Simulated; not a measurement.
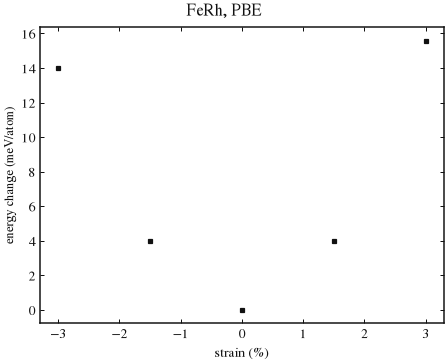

The plot gives the computed energy change against strain for FeRh, space group Pm-3m (No. 221).

The given structure:
```xyz
2
Lattice="3.0083 0.0000 0.0000 0.0000 3.0083 0.0000 0.0000 0.0000 3.0083" Properties=species:S:1:pos:R:3 pbc="T T T"
Fe    0.0000    0.0000    0.0000
Rh    1.5042    1.5042    1.5042
```

How it was computed, with an electronic-structure code: energy, stress and cell of a relaxed crystal along a series of strains, atoms and what the cell freedom names relaxed within the symmetry; stress is positive in compression; plane waves with PAW datasets, Γ-centred k mesh; energies extrapolated to zero smearing. Level: PBE, collinear spin. The state reached is ferromagnetic.

```json
{"setting": "wave cutoff", "value": "420 eV"}
{"setting": "k mesh", "value": "14×14×14"}
{"setting": "occupations", "value": "Gaussian"}
{"setting": "smearing width", "value": "0.1 eV"}
{"setting": "strain kind", "value": "biaxial in the ab plane"}
{"setting": "cell freedom", "value": "length and tilt of c free"}
```

From this curve and the settings, what does the calculation give for the volume change, c/a and stress xx at the same points?

The volume change rises from −1.43 % at strain −3.0 % to 2.26 % at 3.0 %. The c/a falls from 1.0801 at strain −3.0 % to 0.9359 at 3.0 %. The stress xx falls from 4.73 GPa at strain −3.0 % to −6.10 GPa at 3.0 %, and changes sign near 0.0 %.

```tsv
strain (%)	volume change (%)	c/a	stress xx (GPa)
-3.0	-1.43	1.0801	4.73
-1.5	-0.97	1.0362	3.01
0.0	0.00	1.0000	-0.02
1.5	1.11	0.9669	-3.16
3.0	2.26	0.9359	-6.10
```

Wall time of the runs with 2 atoms in the input: PBE single point, 15 s; PBE cell relaxation (4 runs), 2.9 to 3.9 min each. They ran on one thread (processor not recorded). The times give a sense of scale, and aren't a controlled comparison. The program was a development build.
